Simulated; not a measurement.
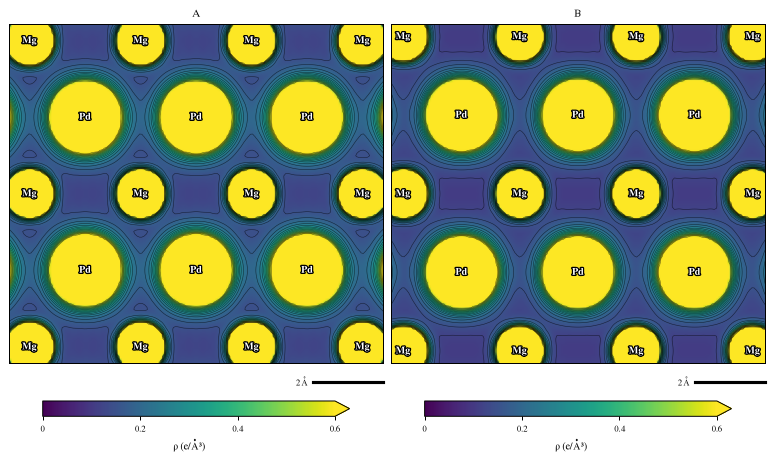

MgPd. The valence electron density of two cells that differ in size and shape, on the (011) plane of each (indices in the axes of the calculation cell), at one length scale and on one colour scale; one has 15.0 and the other 16.5 Å³ an atom.

Space group P4/mmm.

The calculation used DFT PBEsol, scalar-relativistic, plane waves, PAW.

Core electrons are frozen (PAW), and the valence fields are smoothed inside the atomic spheres.

The larger cell:

```
Mg Pd
1.0
     3.31800    0.00000    0.00000
     0.00000    3.31800    0.00000
     0.00000    0.00000    3.00200
Mg Pd
1 1
Direct
  0.00000 0.00000 0.00000
  0.50000 0.50000 0.50000
```

The smaller cell: a = 3.160 Å, b = 3.160 Å, c = 3.002 Å, α = 90.00°, β = 90.00°, γ = 90.00°.

Which is the denser cell? Describe the effect of the change.

Answer. Panel A is the smaller cell, by 9 % in volume. From the larger cell to the smaller, Mg–Pd goes from 2.79 to 2.69 Å, and the density at its midpoint from 0.21 to 0.24 e/Å³; the pressure goes from −5 to 3.9 GPa.

Timing: of two timed runs behind this (PBEsol single point; inputs of 2 atoms), the shorter took 13 s of wall time and the longer 14 s, on one thread of Arm Neoverse V1. The hosts were shared, and the program was a development build.
